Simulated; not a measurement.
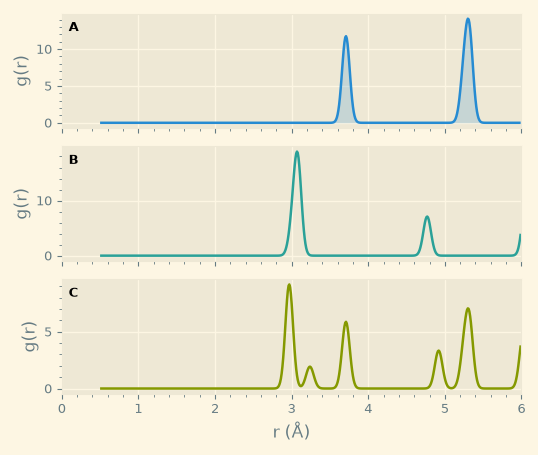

Element-resolved g(r), computed from the atomic positions of TbAg₂, each distance broadened by a Gaussian of σ = 0.05 Å. Basis of the simulation: the input geometry of an electronic-structure calculation (not necessarily at equilibrium).

```
CELL_PARAMETERS angstrom
3.70900 0.00000 0.00000
0.00000 3.70900 0.00000
0.00000 0.00000 9.25100
ATOMIC_POSITIONS crystal
Ag 0.00000 0.00000 0.32500
Ag 0.50000 0.50000 0.17500
Tb 0.00000 0.00000 0.00000
Ag 0.50000 0.50000 0.82500
Ag 0.00000 0.00000 0.67500
Tb 0.50000 0.50000 0.50000
```

### Which pair of elements belongs to which panel?

panel A is Tb–Tb (first distance 3.71 Å); panel B is Ag–Tb (first distance 3.01 Å); panel C is Ag–Ag (first distance 2.97 Å).

### Give the first two coordination shells of each pair (distances closer than 0.12 Å counted as one shell; neighbours averaged over all atoms of the first element).

| pair | first shell (Å) | neighbours in it | second shell (Å) | neighbours in the second |
| --- | --- | --- | --- | --- |
| Tb–Tb | 3.71 | 4 Tb per Tb | 5.25–5.32 | 12 |
| Ag–Tb | 3.01–3.08 | 5 Tb per Ag | 4.77 | 4 |
| Ag–Ag | 2.97 | 4 Ag per Ag | 3.24 | 1 |

Time and hardware: the run behind this (3 atoms in its input) took 44 s (wall time) on 2 threads (processor not recorded). The program was a development build.
